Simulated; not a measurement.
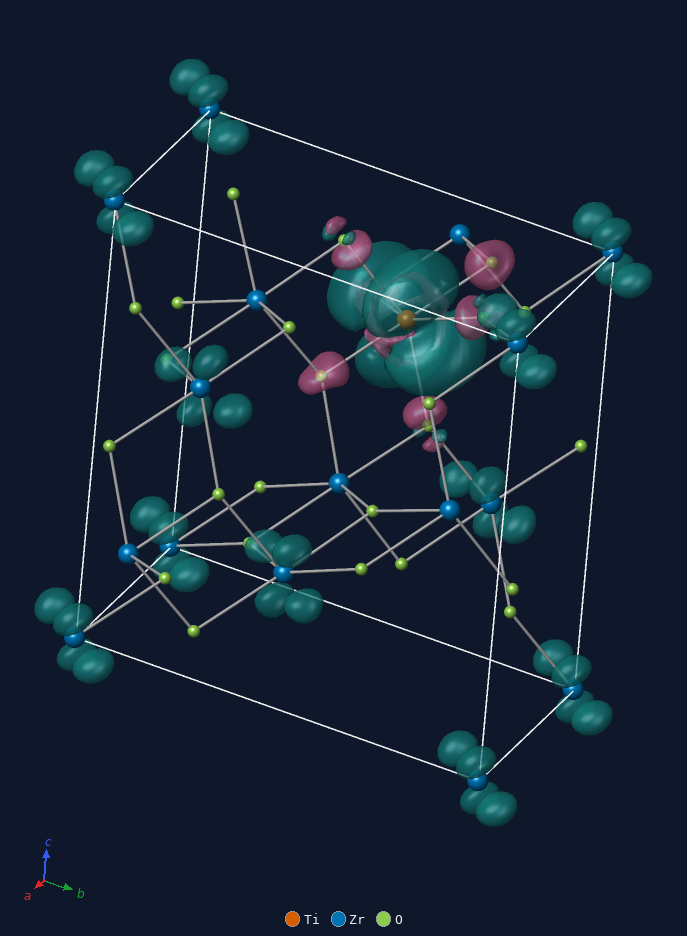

Zr9TiO20 (cell charge −1, with a compensating background) (cell with a defect). Isosurfaces of the magnetisation density (up minus down) at +0.008 (teal) and −0.008 e/Å³ (pink), seen slightly off an axis. Sticks mark near contacts.

Spin-polarised.

Method: DFT PBE, scalar-relativistic, plane waves, PAW.

Core electrons are frozen (PAW), and the valence fields are smoothed inside the atomic spheres.

```xyz
30
Lattice="-2.0156 -6.0468 -5.3802 6.0468 -2.0156 5.3802 -6.0468 2.0156 5.3802" Properties=species:S:1:pos:R:3 pbc="T T T"
Ti   -2.0053   -2.0104    5.3785
Zr    1.9948   -2.0274    5.3839
Zr   -2.0257   -6.0111    5.3726
Zr    0.0377   -4.0073    0.0038
Zr   -4.0055   -4.0539   -0.0073
Zr   -4.0000   -2.0181    2.7364
Zr   -0.0151   -2.0000    2.7352
Zr   -2.0170   -0.0168    8.0203
Zr   -1.9987   -4.0021   -2.7387
Zr    0.0080   -6.0404    2.6884
O    -2.0072   -2.0098    3.3047
O     2.0167   -2.0203    3.2056
O     0.0006   -0.0112    8.5771
O    -6.0323   -1.9968    3.2053
O     2.0303   -6.0238    3.1970
O    -4.0115   -4.0310    2.1717
O    -0.0082   -4.0179    2.1800
O    -2.0089   -2.0094    7.4524
O    -2.0196   -6.0337   -3.2086
O    -4.0052   -0.0005    2.1800
O    -4.0237   -2.0051    4.8796
O     0.0076   -2.0131    4.8800
O     4.0278   -2.0260    4.8298
O    -1.9967   -4.0079   -0.5507
O    -6.0392   -4.0241   -0.5372
O    -4.0065   -2.0203    0.5471
O    -0.0095   -1.9980    0.5477
O    -2.0044    0.0067    5.8778
O    -2.0120   -4.0247    5.8776
O     0.0072   -6.0406    0.5338
```

Which atoms carry the moments, and with what signs?

Answer. The largest spin moments sit on Ti: +0.6 μB in one cell of 30 atoms: a single local moment. The cell of the calculation (30 atoms) carries 1.0 μB of net spin moment.

Cost: the PBE relaxation behind this (30 atoms in its input) took 26 s of wall time on 4 threads of Intel Xeon 6975P-C (Granite Rapids), with a peak memory of 1.8 GiB. Command: `dft run input.yaml --threads 4 --pin off --max-ram 10240MiB --backend cpu --events-out ev --progress --plain --runs-dir out`. The host was shared with other jobs. The program was a development build.
